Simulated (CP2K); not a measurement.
## Energy of CsBr along an even scaling of the cell

System: CsBr (Fm-3m, 2 atoms in the cell).
Method: Kohn-Sham DFT of a periodic cell, revPBE with D3(BJ), GTH-PBE with UZH-TZVP basis, no spin polarisation (CP2K 2026.2).

The 6 runs differ only in the geometry, by an even scaling of the cell at fixed fractional positions. The structure derives from a Materials Project entry.

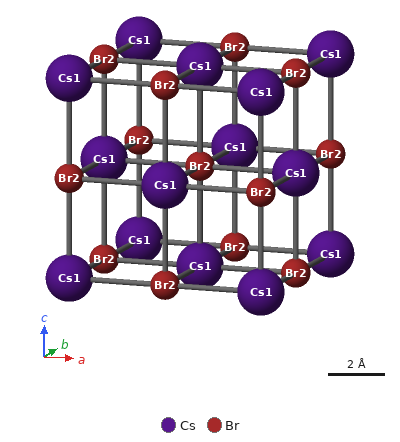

Figure 1. The structure of run 4 (ball-and-stick view of the cell 4 times as large as that of the calculation, set on its symmetry axes, seen slightly off an axis; atoms are numbered from 1 in the order of the input).

**Input of run 4**
```
&GLOBAL
  PROJECT csbr_eos
  RUN_TYPE ENERGY_FORCE
  PRINT_LEVEL LOW
&END GLOBAL
&FORCE_EVAL
  METHOD QS
  STRESS_TENSOR ANALYTICAL
  &DFT
    BASIS_SET_FILE_NAME BASIS_MOLOPT_UZH
    POTENTIAL_FILE_NAME POTENTIAL_UZH
    WFN_RESTART_FILE_NAME previous-RESTART.kp
    &MGRID
      CUTOFF 450
      REL_CUTOFF 60
      NGRIDS 4
    &END MGRID
    &QS
      METHOD GPW
      EPS_DEFAULT 1.0E-10
    &END QS
    &KPOINTS
      SCHEME MONKHORST-PACK 6 6 6
      GAMMA_CENTERED T
      SYMMETRY T
      SYMMETRY_BACKEND SPGLIB
    &END KPOINTS
    &SCF
      SCF_GUESS RESTART
      EPS_SCF 1.0E-6
      MAX_SCF 100
      ADDED_MOS 10
      CHOLESKY OFF
      EPS_EIGVAL 1.0E-7
      &DIAGONALIZATION ON
        ALGORITHM STANDARD
      &END DIAGONALIZATION
      &MIXING ON
        METHOD BROYDEN_MIXING
        ALPHA 0.4
        BETA 1.5
        NBUFFER 8
      &END MIXING
      &SMEAR ON
        METHOD GAUSSIAN
        SIGMA [eV] 0.05
      &END SMEAR
    &END SCF
    &XC
      &XC_FUNCTIONAL
        &GGA_X_PBE_R
        &END GGA_X_PBE_R
        &GGA_C_PBE
        &END GGA_C_PBE
      &END XC_FUNCTIONAL
      &VDW_POTENTIAL
        POTENTIAL_TYPE PAIR_POTENTIAL
        &PAIR_POTENTIAL
          TYPE DFTD3(BJ)
          REFERENCE_FUNCTIONAL revPBE
          PARAMETER_FILE_NAME dftd3.dat
          R_CUTOFF 20
        &END PAIR_POTENTIAL
      &END VDW_POTENTIAL
    &END XC
    &PRINT
      &KPOINTS ON
      &END KPOINTS
      &MULLIKEN ON
      &END MULLIKEN
      &MO ON
        ENERGIES T
        OCCUPATION_NUMBERS T
        &EACH
          QS_SCF 0
        &END EACH
        ADD_LAST NUMERIC
      &END MO
    &END PRINT
  &END DFT
  &SUBSYS
    &CELL
      A 5.2117744155 0.0000000000 0.0000000000
      B 2.6058872077 4.5135290426 0.0000000000
      C 2.6058872077 1.5045096809 4.2553959908
      PERIODIC XYZ
    &END CELL
    &COORD
      SCALED
      Cs  0.0000000000 0.0000000000 0.0000000000
      Br  0.5000000000 0.5000000000 0.5000000000
    &END COORD
    &KIND Cs
      BASIS_SET TZVP-MOLOPT-PBE-GTH-q9
      POTENTIAL GTH-PBE-q9
    &END KIND
    &KIND Br
      BASIS_SET TZVP-MOLOPT-PBE-GTH-q7
      POTENTIAL GTH-PBE-q7
    &END KIND
    &PRINT
      &ATOMIC_COORDINATES ON
      &END ATOMIC_COORDINATES
      &CELL ON
      &END CELL
    &END PRINT
  &END SUBSYS
  &PRINT
    &FORCES ON
    &END FORCES
    &STRESS_TENSOR ON
    &END STRESS_TENSOR
  &END PRINT
&END FORCE_EVAL
```

Command:
```bash
OMP_NUM_THREADS=1 cp2k.psmp -i csbr_eos.inp -o csbr_eos.out
```

Lattice vectors (Å) and fractional positions of run 4:
```
   5.211774    0.000000    0.000000
   2.605887    4.513529    0.000000
   2.605887    1.504510    4.255396
Cs  0.000000  0.000000  0.000000
Br  0.500000  0.500000  0.500000
```

Run 5 differs from it as follows:
```diff
-      A 5.2117744155 0.0000000000 0.0000000000
-      B 2.6058872077 4.5135290426 0.0000000000
-      C 2.6058872077 1.5045096809 4.2553959908
+      A 5.2456180548 0.0000000000 0.0000000000
+      B 2.6228090274 4.5428384940 0.0000000000
+      C 2.6228090274 1.5142794980 4.2830292066
```

**Results, with one run withheld**

```csv
run,volume per atom (Å³),"free energy per atom, from the lowest run given (meV)",pressure (GPa),gap on the mesh (eV)
1,46.125,16.49,1.24,4.73
2,47.107,9.87,0.93,4.68
3,48.088,5.04,0.65,4.63
4,50.051,0.00,0.19,4.53
5,51.032,?,?,?
6,52.014,0.03,−0.18,4.44
```

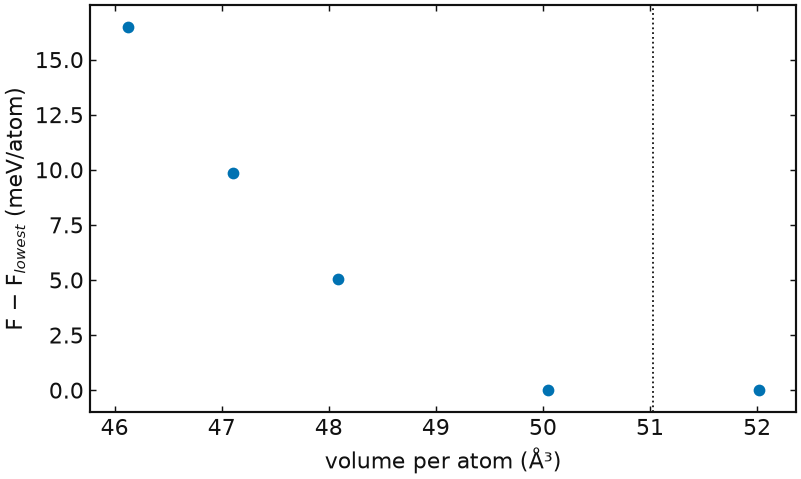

Figure 2. Free energy per atom of the runs given; the dotted line marks run 5.

What should run 5 give?

A cubic polynomial in V^(−2/3) (the Birch–Murnaghan form), fitted to the 5 runs given, misses them by under 0.01 meV per atom. With x = V^(−2/3) − 0.07509 Å⁻², it reads F = 3.1728 + 3159 x + 6.8106e+05 x² + 4.5473e+06 x³ (meV per atom). At run 5 it gives −0.55 meV per atom, and the run itself gives −0.55. The slope of the fit gives a pressure −dF/dV of −0.01 GPa there, and the run prints −0.01 GPa. The fit has its minimum at 51.000 Å³ per atom, where V d²F/dV² gives 9.58 GPa: the bulk modulus at this level, since symmetry fixes the shape and the positions. The gap on the mesh goes, without turning, from 4.73 eV in run 1 to 4.44 eV in run 6; run 5 has 4.48 eV. These are gaps of this functional on this mesh, which can miss the band edges; they aren't the measured gap.

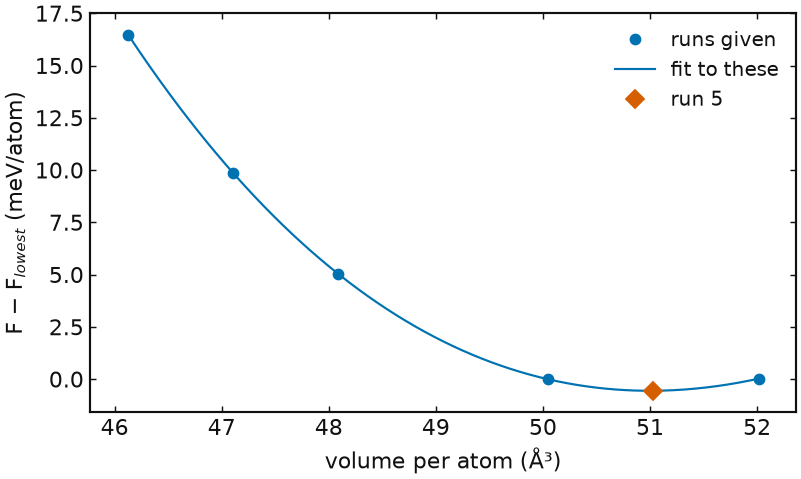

Figure 3. The fit and the withheld run.

**Some lines of the output (run 5)**
```
[...]
 MO| Band gap:            0.236773 a.u.          6.442912 eV
 MO| Band gap:            0.220724 a.u.          6.006213 eV
 MO| Band gap:            0.209070 a.u.          5.689090 eV
 MO| Band gap:            0.215795 a.u.          5.872094 eV
 MO| Band gap:            0.241529 a.u.          6.572340 eV
 MO| Band gap:            0.248210 a.u.          6.754140 eV
 MO| Band gap:            0.209381 a.u.          5.697558 eV
 MO| Band gap:            0.231502 a.u.          6.299481 eV
 MO| Band gap:            0.253786 a.u.          6.905867 eV
 MO| Band gap:            0.252047 a.u.          6.858558 eV
 MO| Band gap:            0.223821 a.u.          6.090477 eV
 MO| Band gap:            0.187134 a.u.          5.092174 eV
 MO| Band gap:            0.187218 a.u.          5.094454 eV
 MO| Band gap:            0.164747 a.u.          4.482992 eV
```

Timing: 6 timed runs behind this (revPBE+D3(BJ) single point; inputs of 2 atoms) took 50 to 82 s of wall time each (median 60 s), on one thread of AMD EPYC 7R43 (Zen 3). The hosts were shared with other jobs.
